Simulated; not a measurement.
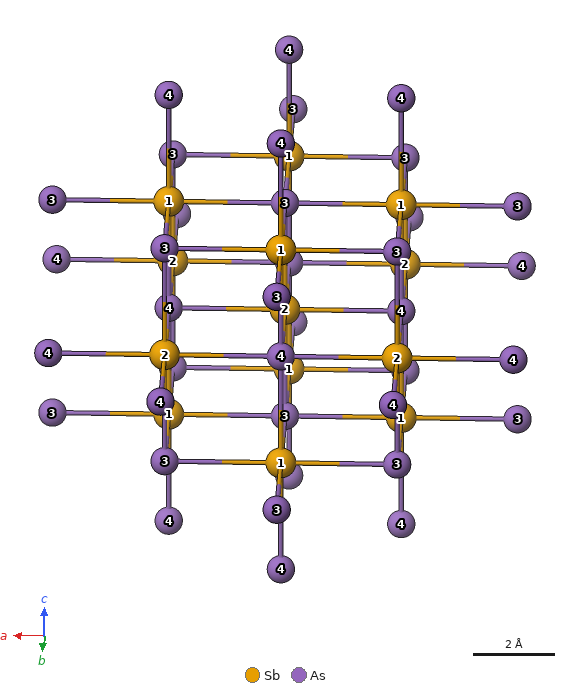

This is a crystal of SbAs (set up in Fm-3m). The picture is a ball-and-stick view of the conventional cell (2 times the calculation's cell), seen from a free direction. Lengths and directions refer to the drawn axes.

All numbers below come from DFT PBEsol, scalar-relativistic, plane waves, PAW. Set-up: plane-wave cutoff 420 eV; k-point mesh 10 × 10 × 8; occupations gaussian; smearing width 0.1 eV; no spin polarisation.

Now this is done to it. Strain along c alone, −6.0 %, is applied. Symmetry leaves the atoms no freedom, so this is a single point.

Input file:
```yaml
crystal:
  lattice:
    - [2.8816263039, 2.8816263039, 0.0]
    - [-2.8816263039, 2.8816263039, 0.0]
    - [0.0, 0.0, 5.4174574513]
  atoms:
    - { symbol: Sb, position: [0.5, 0.5, 0.0] }
    - { symbol: Sb, position: [0.0, 0.0, 0.5] }
    - { symbol: As, position: [0.0, 0.0, 0.0] }
    - { symbol: As, position: [0.5, 0.5, 0.5] }
basis:
  ecutwfc: 420
kpoints:
  mp_grid: { grid: [10, 10, 8] }
hamiltonian:
  xc: pbesol
scf:
  occupations: { method: gaussian, width: 0.1 }
output:
  forces: true
  stress: true
  eigenvalues: true
```

What is the effect?

Answer. Some distances before and after: As–Sb 2.882 → 2.709 to 2.882 Å. The space group (tolerance 0.01 Å) goes from Fm-3m (No. 225) to I4/mmm (No. 139). It costs 55.9 meV per atom. The pressure goes from 0.0 to 5.9 GPa. The principal stresses (compression positive) are 13.8 GPa along c and 2.0 GPa across it. All forces vanish by symmetry. It is metallic before and after.

Drawn alike, the variant:

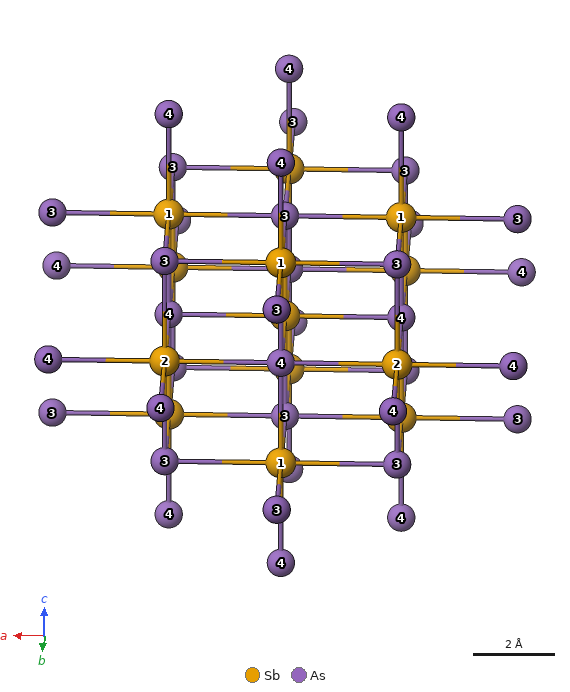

Of two of the runs behind this (PBEsol single point; inputs of 4 atoms), the shorter took 16 s of wall time and the longer 20 s, on one thread (processor not recorded). The program was a development build.
